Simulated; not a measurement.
VO$_{2}$: geometry relaxation (part 1 of 2)

The run: geometry relaxation of VO$_{2}$ (P4₂/mnm, 6 atoms in the cell). Method and program: DFT r2SCAN, scalar-relativistic, plane waves, PAW, spin-polarised.

The structure derives from an entry of the Crystallography Open Database. Figures and captions count atoms from 1; the log counts them from 0 in places.

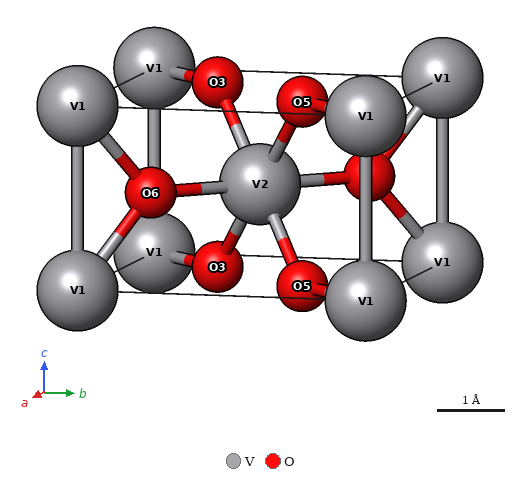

The input geometry (ball-and-stick view of the cell of the calculation, seen slightly off an axis; atoms are numbered from 1 in the order of the input).

**Summary**

- outcome: converged
- space group (tolerance 0.01 Å): P4₂/mnm (136)
- electrons treated: 50
- free energy: −8113.7344 eV
- Fermi energy: 11.668 eV
- gap on the k-point mesh: none (metallic)
- net moment of the cell: 2.00 μB
- integrated absolute moment: 2.60 μB
- pressure: 11.03 GPa
- final volume: 56.02 Å³
- largest force (length of the vector) at the end: 0.002 eV/Å
- final cell: a = 4.476 Å, b = 4.476 Å, c = 2.797 Å, α = 90.00°, β = 90.00°, γ = 90.00°
- hardware: 4 threads of Intel Xeon @ 2.50GHz (Skylake/Cascade Lake), 189 GiB of memory available, shared host
- wall time: 93 s (CPU time 5.3 min)
- peak memory: 0.72 GiB

The cell is under a pressure of 11.0 GPa at this level, so it is not at its volume of zero pressure.

**Input file**
```yaml
crystal:
  lattice:
    - [4.4772452435, 0.0, 0.0]
    - [0.0, 4.4772452435, 0.0]
    - [0.0, 0.0, 2.7946893361]
  atoms:
    - { symbol: V, position: [0.0, 0.0, 0.0], spin: 0.96 }
    - { symbol: V, position: [0.5, 0.5, 0.5], spin: 0.96 }
    - { symbol: O, position: [0.2993854413, 0.2993854413, 0.0] }
    - { symbol: O, position: [0.2006145587, 0.7993854413, 0.5] }
    - { symbol: O, position: [0.7006145587, 0.7006145587, 0.0] }
    - { symbol: O, position: [0.7993854413, 0.2006145587, 0.5] }
basis:
  ecutwfc: 500
  ecutrho_ratio: 4
kpoints:
  mp_grid: { grid: [6, 6, 10] }
hamiltonian:
  xc: r2scan
scf:
  occupations: { method: gaussian, width: 0.05 }
output:
  forces: true
  stress: true
  eigenvalues: true
  populations: true
magnetization:
  spin_polarized: true
relax:
  f_tol: 0.01
  max_steps: 40
  cell: { stress_tol: 0.1, fix: [volume] }
```

Launched with:
```bash
dft run input.yaml --threads 4 --pin off --max-ram 10240MiB --backend cpu --events-out ev --progress --plain --runs-dir out
```

**What the program printed**
```
Engine: dft, x86_64-unknown-linux-gnu
Pseudopotentials: kind: paw
Pseudopotential: V, paw, valence charge 13, recommended cutoff 500 eV (meta_gga), V.paw
Pseudopotential: O, paw, valence charge 6, recommended cutoff 500 eV (meta_gga), O.paw
Functional definition: r2SCAN
  parameter k0 = 0.174
  parameter k1 = 0.065
  parameter a1 = 4.9479
  exchange = r2scan_x(k0 = k0, k1 = k1, a1 = a1)
  correlation = r2scan_c
Crystal: 6 atoms, lattice volume = 56.022 Å³
Basis set: ecut = 500 eV, 1415 PW (Γ), exchange–correlation on 144×144×96 points (64 copies of the dense FFT grid, shifted against one another)
Bands: 32, of which v1, the nominal top of the filled ones, is band 25 counted from 1 (24 counted from 0)
Symmetry: 16 space group operations
Space group: P42/mnm (ITA 136), of the structure as read, at distance tolerance 3.8e-5 Å
Magnetic group: BNS 136.495 (UNI 1155), of the structure as read, at distance tolerance 3.8e-5 Å
k-points: 60 of 360
Non-local potential: V, projectors of the file, l = 0: 3, l = 1: 2, l = 2: 3, l = 3: 1
Non-local potential: O, projectors of the file, l = 0: 2, l = 1: 2, l = 2: 1
PAW form: soft (Blöchl's): semilocal exchange-correlation on the pseudo side does not see the compensation charge
PAW frozen core: V, regenerated for the run's functional (the file was generated under x = pbe(κ = 0.804, μ = 0.2195149727645171), c = pbe(β = 0.06672455060314922))
PAW frozen core: O, regenerated for the run's functional (the file was generated under x = pbe(κ = 0.804, μ = 0.2195149727645171), c = pbe(β = 0.06672455060314922))
PAW one-centre angular grid: V, 590 points (default); XC on 160 Gauss nodes
PAW one-centre angular grid: O, 302 points (default); XC on 160 Gauss nodes
Initial density: superposition of atomic densities (chi_scale 0.1, normalization cell, long waves kept (reshape's long-wave potential 0.00 eV rms))
Starting moments: Σ|m| = 1.92 μB on 2 of 6 sites
Initial wavefunctions: pseudopotential atomic-orbital guess
Functional: x = r2scan, c = r2scan; τ floored in thin density (d = 2e-4 eV/Å³)
SCF iter   1: F=—  HF=-8114.346400 eV  |F-HF|=—  |Δ(HF+E_count)|=         —  Δρ=4.29e-2 (↑3.29e-2 ↓4.29e-2)  dr2=2.62e0  dr2_τ=1.64e-1  dr2_m=9.57e-2  M=1.959 μB ∫|m|=2.147 μB  β_m=1.00  ethr=3.10e-3  ⟨swp⟩=6.2  Hψ=14051  notcnv=0
Mixer restart at iter 1: flushing history
preconditioner: auto → Kerker (q_TF=auto, 2.677 Å⁻¹)  [metal: Δε(μ)=0.004 eV  Ē_g=11.056 eV  σ=0.050 eV  W_gap=0.04  n_scr=18 (ndim 8)  ℏωp=28.9 eV  f_vac=0.000  D(μ)=3.61/eV (n_scr^D=38)]
spin=Collinear: Kerker preconditioning applied to the charge; magnetization (m = ρ↑ − ρ↓) channel mixes plain (no charge-response kernel on spin).
SCF iter   2: F=—  HF=-8113.575227 eV  |F-HF|=—  |Δ(HF+E_count)|=   7.71e-1  Δρ=2.34e-2 (↑2.26e-2 ↓2.34e-2)  dr2=9.78e-1  dr2_τ=1.61e-2  dr2_m=9.04e-3  M=2.000 μB ∫|m|=2.282 μB  β_m=1.00  ethr=3.10e-3  ⟨swp⟩=3.0  Hψ=7781  notcnv=0  defer=199  κ⁻¹=1.0e0(r=1)
SCF iter   3: F=—  HF=-8113.442469 eV  |F-HF|=—  |Δ(HF+E_count)|=   1.33e-1  Δρ=1.64e-2 (↑1.64e-2 ↓1.59e-2)  dr2=4.92e-1  dr2_τ=7.88e-3  dr2_m=8.82e-4  M=2.000 μB ∫|m|=2.394 μB  β_m=1.00  ethr=1.96e-3  ⟨swp⟩=2.0  Hψ=4460  notcnv=0  defer=199  κ⁻¹=7.2e-2(r=2)
SCF iter   4: F=—  HF=-8113.669898 eV  |F-HF|=—  |Δ(HF+E_count)|=   2.27e-1  Δρ=1.11e-2 (↑1.11e-2 ↓1.04e-2)  dr2=2.69e-1  dr2_τ=2.62e-3  dr2_m=5.20e-4  M=2.000 μB ∫|m|=2.467 μB  β_m=1.00  ethr=9.85e-4  ⟨swp⟩=2.0  Hψ=5523  notcnv=0  defer=196  κ⁻¹=2.3e-2(r=3)
SCF iter   5: F=—  HF=-8113.684846 eV  |F-HF|=—  |Δ(HF+E_count)|=         —  Δρ=4.63e-3 (↑4.63e-3 ↓4.57e-3)  dr2=3.83e-2  dr2_τ=9.03e-4  dr2_m=3.42e-5  M=2.000 μB ∫|m|=2.624 μB  β_m=1.00  ethr=5.37e-4  ⟨swp⟩=2.8  Hψ=7586  notcnv=0  defer=196
Mixer restart at iter 5: flushing history
SCF iter   6: F=—  HF=-8113.699501 eV  |F-HF|=—  |Δ(HF+E_count)|=   1.47e-2  Δρ=3.72e-3 (↑3.72e-3 ↓3.66e-3)  dr2=2.33e-2  dr2_τ=6.21e-4  dr2_m=1.23e-5  M=2.000 μB ∫|m|=2.618 μB  β_m=1.00  ethr=7.65e-5  ⟨swp⟩=2.0  Hψ=5386  notcnv=0  defer=190  κ⁻¹=1.0e0(r=1)
SCF iter   7: F=—  HF=-8113.725407 eV  |F-HF|=—  |Δ(HF+E_count)|=   2.59e-2  Δρ=2.07e-3 (↑2.07e-3 ↓2.01e-3)  dr2=8.13e-3  dr2_τ=1.25e-4  dr2_m=7.15e-6  M=2.000 μB ∫|m|=2.605 μB  β_m=1.00  ethr=4.66e-5  ⟨swp⟩=2.7  Hψ=6608  notcnv=0  defer=190  κ⁻¹=3.9e-2(r=2)
SCF iter   8: F=—  HF=-8113.732984 eV  |F-HF|=—  |Δ(HF+E_count)|=   7.58e-3  Δρ=8.23e-4 (↑7.85e-4 ↓8.23e-4)  dr2=1.11e-3  dr2_τ=1.95e-5  dr2_m=5.68e-6  M=2.000 μB ∫|m|=2.596 μB  β_m=1.00  ethr=1.63e-5  ⟨swp⟩=2.4  Hψ=7053  notcnv=0  defer=190  κ⁻¹=7.2e-3(r=3)
SCF iter   9: F=—  HF=-8113.732638 eV  |F-HF|=—  |Δ(HF+E_count)|=   3.46e-4  Δρ=6.66e-4 (↑6.59e-4 ↓6.66e-4)  dr2=4.66e-4  dr2_τ=1.62e-5  dr2_m=4.04e-7  M=2.000 μB ∫|m|=2.596 μB  β_m=1.00  ethr=2.21e-6  ⟨swp⟩=2.2  Hψ=4740  notcnv=0  defer=190  κ⁻¹=3.6e-3(r=4)
SCF iter  10: F=—  HF=-8113.732998 eV  |F-HF|=—  |Δ(HF+E_count)|=   3.60e-4  Δρ=1.72e-4 (↑1.54e-4 ↓1.72e-4)  dr2=3.74e-5  dr2_τ=1.10e-6  dr2_m=9.64e-7  M=2.000 μB ∫|m|=2.598 μB  β_m=1.00  ethr=9.31e-7  ⟨swp⟩=2.2  Hψ=6532  notcnv=0  defer=190  κ⁻¹=4.2e-4(r=5)
SCF iter  11: F=—  HF=-8113.733078 eV  |F-HF|=—  |Δ(HF+E_count)|=   8.03e-5  Δρ=1.24e-4 (↑1.24e-4 ↓1.19e-4)  dr2=2.02e-5  dr2_τ=5.78e-7  dr2_m=3.60e-8  M=2.000 μB ∫|m|=2.597 μB  β_m=1.00  ethr=7.49e-8  ⟨swp⟩=2.5  Hψ=5826  notcnv=0  defer=190  κ⁻¹=7.7e-5(r=6)
SCF iter  12: F=—  HF=-8113.733116 eV  |F-HF|=—  |Δ(HF+E_count)|=   3.79e-5  Δρ=5.52e-5 (↑5.52e-5 ↓5.21e-5)  dr2=3.42e-6  dr2_τ=1.06e-7  dr2_m=8.57e-8  M=2.000 μB ∫|m|=2.597 μB  β_m=1.00  ethr=4.04e-8  ⟨swp⟩=2.2  Hψ=5599  notcnv=0  defer=190  κ⁻¹=3.2e-5(r=7)
SCF iter  13: F=—  HF=-8113.733113 eV  |F-HF|=—  |Δ(HF+E_count)|=   3.23e-6  Δρ=3.63e-5 (↑3.63e-5 ↓2.83e-5)  dr2=1.51e-6  dr2_τ=5.13e-8  dr2_m=2.17e-8  M=2.000 μB ∫|m|=2.597 μB  β_m=1.00  ethr=6.84e-9  ⟨swp⟩=2.0  Hψ=6823  notcnv=0  defer=190  κ⁻¹=1.3e-5(r=8)
SCF iter  14: F=—  HF=-8113.733115 eV  |F-HF|=—  |Δ(HF+E_count)|=   2.18e-6  Δρ=1.75e-5 (↑1.75e-5 ↓1.25e-5)  dr2=2.55e-7  dr2_τ=7.43e-9  dr2_m=4.75e-9  M=2.000 μB ∫|m|=2.597 μB  β_m=1.00  ethr=3.01e-9  ⟨swp⟩=2.2  Hψ=5609  notcnv=0  defer=190  κ⁻¹=2.8e-6(r=8)
SCF iter  15: F=—  HF=-8113.733116 eV  |F-HF|=—  |Δ(HF+E_count)|=   3.73e-7  Δρ=1.26e-5 (↑1.26e-5 ↓9.25e-6)  dr2=1.20e-7  dr2_τ=2.90e-9  dr2_m=2.53e-9  M=2.000 μB ∫|m|=2.597 μB  β_m=1.00  ethr=5.11e-10  ⟨swp⟩=2.1  Hψ=4531  notcnv=0  defer=190  κ⁻¹=5.2e-7(r=8)
SCF iter  16: F=—  HF=-8113.733116 eV  |F-HF|=—  |Δ(HF+E_count)|=   1.97e-7  Δρ=4.41e-6 (↑4.37e-6 ↓4.41e-6)  dr2=1.93e-8  dr2_τ=6.62e-10  dr2_m=1.66e-9  M=2.000 μB ∫|m|=2.597 μB  β_m=1.00  ethr=2.39e-10  ⟨swp⟩=2.0  Hψ=6853  notcnv=0  defer=190  κ⁻¹=1.4e-6(r=8)
SCF iter  17: F=-8113.733116 eV  HF=-8113.733116 eV  |F-HF|=1.50e-8  |Δ(HF+E_count)|=   2.36e-8  Δρ=4.61e-6 (↑4.61e-6 ↓3.49e-6)  dr2=2.63e-8  dr2_τ=5.02e-10  dr2_m=2.58e-10  M=2.000 μB ∫|m|=2.597 μB  ethr=3.86e-11  ⟨swp⟩=5.9  Hψ=14202  notcnv=0
SCF 1 converged in 17 iterations: F = -8113.733116 eV  dr2 = 2.63e-8
  greatest PAW one-centre occupation: 1.000 electrons in one spin orbital (limit 2), on the V atom at site 1 (counted from 0), in its partial waves of l = 1
relax step   1: F+E_penalty+E_count = -8113.73311582 eV  Δ(F+E_penalty+E_count) = +0.000e0 eV  max|allowed force component| = 8.044e-2 eV/Å  Δτ_max = 0.0000 Å  P = +11.374 GPa  Ω = 56.022 Å³  fix = [volume]  reactions: volume +11.374 GPa  (17 SCF iters, dr2 threshold 1.00e-7 eV, accepted)
Initial density: handed on by an earlier stage of this run
Starting moments: Σ|m| = 1.92 μB on 2 of 6 sites; this step starts from the density that it was given
Initial wavefunctions: those handed on with the density
iter 1 solved again at ethr=6.00e-8 eV; its pass at ethr=3.10e-3 eV (dr2=3.00e-5 eV) is discarded
SCF iter   1: F=—  HF=-8113.733747 eV  |F-HF|=—  |Δ(HF+E_count)|=         —  Δρ=2.16e-4 (↑2.16e-4 ↓1.65e-4)  dr2=3.24e-5  dr2_τ=1.40e-4  dr2_m=6.10e-6  M=2.000 μB ∫|m|=2.598 μB  β_m=1.00  ethr=6.00e-8  ⟨swp⟩=2.2  Hψ=17905  notcnv=0
preconditioner: auto → Kerker (q_TF=auto, 2.423 Å⁻¹)  [metal: Δε(μ)=0.028 eV  Ē_g=10.451 eV  σ=0.050 eV  W_gap=0.30  n_scr=10 (ndim 8)  ℏωp=28.9 eV  f_vac=0.019  D(μ)=1.85/eV (n_scr^D=10)]
spin=Collinear: Kerker preconditioning applied to the charge; magnetization (m = ρ↑ − ρ↓) channel mixes plain (no charge-response kernel on spin).
SCF iter   2: F=—  HF=-8113.733769 eV  |F-HF|=—  |Δ(HF+E_count)|=   2.14e-5  Δρ=1.46e-4 (↑1.46e-4 ↓1.13e-4)  dr2=2.00e-5  dr2_τ=3.82e-7  dr2_m=5.82e-7  M=2.000 μB ∫|m|=2.598 μB  β_m=1.00  ethr=6.00e-8  ⟨swp⟩=2.0  Hψ=6522  notcnv=0  κ⁻¹=1.0e0(r=1)
SCF iter   3: F=—  HF=-8113.733770 eV  |F-HF|=—  |Δ(HF+E_count)|=   7.13e-7  Δρ=1.02e-4 (↑1.02e-4 ↓8.20e-5)  dr2=9.17e-6  dr2_τ=1.65e-7  dr2_m=1.06e-7  M=2.000 μB ∫|m|=2.598 μB  β_m=1.00  ethr=3.99e-8  ⟨swp⟩=1.5  Hψ=5082  notcnv=0  κ⁻¹=2.5e-2(r=2)
SCF iter   4: F=—  HF=-8113.733774 eV  |F-HF|=—  |Δ(HF+E_count)|=   4.15e-6  Δρ=5.31e-5 (↑5.31e-5 ↓5.11e-5)  dr2=2.81e-6  dr2_τ=4.93e-8  dr2_m=1.56e-8  M=2.000 μB ∫|m|=2.598 μB  β_m=1.00  ethr=1.83e-8  ⟨swp⟩=2.5  Hψ=6659  notcnv=0  κ⁻¹=1.9e-3(r=3)
SCF iter   5: F=—  HF=-8113.733777 eV  |F-HF|=—  |Δ(HF+E_count)|=   2.98e-6  Δρ=2.58e-5 (↑2.58e-5 ↓1.90e-5)  dr2=5.53e-7  dr2_τ=7.22e-9  dr2_m=2.52e-8  M=2.000 μB ∫|m|=2.597 μB  β_m=1.00  ethr=5.62e-9  ⟨swp⟩=2.2  Hψ=6563  notcnv=0  κ⁻¹=2.8e-4(r=4)
SCF iter   6: F=-8113.733777 eV  HF=-8113.733777 eV  |F-HF|=9.00e-9  |Δ(HF+E_count)|=   4.06e-7  Δρ=2.00e-5 (↑2.00e-5 ↓1.20e-5)  dr2=2.48e-7  dr2_τ=5.06e-9  dr2_m=1.81e-8  M=2.000 μB ∫|m|=2.597 μB  ethr=1.11e-9  ⟨swp⟩=2.0  Hψ=13642  notcnv=0
SCF 2 converged in 6 iterations: F = -8113.733777 eV  dr2 = 2.48e-7
relax step   2: F+E_penalty+E_count = -8113.73377704 eV  Δ(F+E_penalty+E_count) = -6.612e-4 eV  max|allowed force component| = 5.605e-2 eV/Å  Δτ_max = 0.0017 Å  P = +11.273 GPa  Ω = 56.022 Å³  energy of the carried Pulay correction = +1.574e-17 eV  fix = [volume]  reactions: volume +11.273 GPa  (6 SCF iters, dr2 threshold 6.00e-7 eV, accepted)
iter 1 solved again at ethr=3.92e-7 eV; its pass at ethr=3.10e-3 eV (dr2=1.96e-4 eV) is discarded
SCF iter   1: F=—  HF=-8113.734274 eV  |F-HF|=—  |Δ(HF+E_count)|=         —  Δρ=4.57e-4 (↑4.57e-4 ↓4.08e-4)  dr2=2.14e-4  dr2_τ=6.70e-4  dr2_m=2.57e-5  M=2.000 μB ∫|m|=2.599 μB  β_m=1.00  ethr=3.92e-7  ⟨swp⟩=2.0  Hψ=18318  notcnv=0
preconditioner: auto → Kerker (q_TF=auto, 2.423 Å⁻¹)  [metal: Δε(μ)=0.029 eV  Ē_g=10.443 eV  σ=0.050 eV  W_gap=0.31  n_scr=10 (ndim 8)  ℏωp=28.9 eV  f_vac=0.019  D(μ)=1.79/eV (n_scr^D=10)]
spin=Collinear: Kerker preconditioning applied to the charge; magnetization (m = ρ↑ − ρ↓) channel mixes plain (no charge-response kernel on spin).
SCF iter   2: F=—  HF=-8113.734408 eV  |F-HF|=—  |Δ(HF+E_count)|=   1.34e-4  Δρ=3.21e-4 (↑3.21e-4 ↓2.74e-4)  dr2=1.28e-4  dr2_τ=1.73e-6  dr2_m=2.25e-6  M=2.000 μB ∫|m|=2.599 μB  β_m=1.00  ethr=3.92e-7  ⟨swp⟩=2.2  Hψ=6508  notcnv=0  κ⁻¹=1.0e0(r=1)
SCF iter   3: F=—  HF=-8113.734404 eV  |F-HF|=—  |Δ(HF+E_count)|=   4.39e-6  Δρ=2.00e-4 (↑2.00e-4 ↓1.79e-4)  dr2=5.09e-5  dr2_τ=6.53e-7  dr2_m=1.67e-7  M=2.000 μB ∫|m|=2.599 μB  β_m=1.00  ethr=2.56e-7  ⟨swp⟩=1.5  Hψ=5150  notcnv=0  κ⁻¹=3.8e-2(r=2)
SCF iter   4: F=—  HF=-8113.734422 eV  |F-HF|=—  |Δ(HF+E_count)|=   1.84e-5  Δρ=1.01e-4 (↑1.01e-4 ↓9.94e-5)  dr2=1.43e-5  dr2_τ=1.96e-7  dr2_m=8.46e-8  M=2.000 μB ∫|m|=2.599 μB  β_m=1.00  ethr=1.02e-7  ⟨swp⟩=2.4  Hψ=6293  notcnv=0  κ⁻¹=2.5e-3(r=3)
SCF iter   5: F=—  HF=-8113.734433 eV  |F-HF|=—  |Δ(HF+E_count)|=   1.11e-5  Δρ=5.21e-5 (↑5.21e-5 ↓4.03e-5)  dr2=3.08e-6  dr2_τ=3.55e-8  dr2_m=1.17e-7  M=2.000 μB ∫|m|=2.598 μB  β_m=1.00  ethr=2.87e-8  ⟨swp⟩=2.4  Hψ=6628  notcnv=0  κ⁻¹=3.9e-4(r=4)
SCF iter   6: F=—  HF=-8113.734435 eV  |F-HF|=—  |Δ(HF+E_count)|=   1.07e-6  Δρ=3.22e-5 (↑3.22e-5 ↓2.35e-5)  dr2=9.89e-7  dr2_τ=1.46e-8  dr2_m=2.99e-8  M=2.000 μB ∫|m|=2.598 μB  β_m=1.00  ethr=6.15e-9  ⟨swp⟩=2.5  Hψ=6927  notcnv=0  κ⁻¹=1.2e-4(r=5)
SCF iter   7: F=—  HF=-8113.734435 eV  |F-HF|=—  |Δ(HF+E_count)|=   2.49e-7  Δρ=1.74e-5 (↑1.63e-5 ↓1.74e-5)  dr2=3.39e-7  dr2_τ=4.47e-9  dr2_m=3.93e-9  M=2.000 μB ∫|m|=2.598 μB  β_m=1.00  ethr=1.98e-9  ⟨swp⟩=2.2  Hψ=6366  notcnv=0  κ⁻¹=5.9e-5(r=6)
SCF iter   8: F=-8113.734435 eV  HF=-8113.734435 eV  |F-HF|=2.00e-7  |Δ(HF+E_count)|=   4.25e-7  Δρ=1.51e-5 (↑1.51e-5 ↓1.13e-5)  dr2=3.39e-7  dr2_τ=3.65e-9  dr2_m=4.80e-9  M=2.000 μB ∫|m|=2.598 μB  ethr=6.79e-10  ⟨swp⟩=2.0  Hψ=13481  notcnv=0
the search or the solves at the SCF's close seem to have found levels that the self-consistency loop had missed (the run counts 2). By its estimate they hold under 1e-12 electrons; where the run keeps them, the occupations were computed again with them
SCF 3 converged in 8 iterations: F = -8113.734435 eV  dr2 = 3.39e-7
relax step   3: F+E_penalty+E_count = -8113.73443498 eV  Δ(F+E_penalty+E_count) = -6.579e-4 eV  max|allowed force component| = 1.466e-3 eV/Å  Δτ_max = 0.0037 Å  P = +11.036 GPa  Ω = 56.022 Å³  energy of the carried Pulay correction = +1.291e-15 eV  fix = [volume]  reactions: volume +11.036 GPa  (8 SCF iters, dr2 threshold 5.22e-7 eV, accepted)
Initial wavefunctions: pseudopotential atomic-orbital guess (no wavefunctions were taken with the density)
iter 1 solved again at ethr=3.40e-8 eV; its pass at ethr=3.10e-3 eV (dr2=1.70e-5 eV) is discarded
```
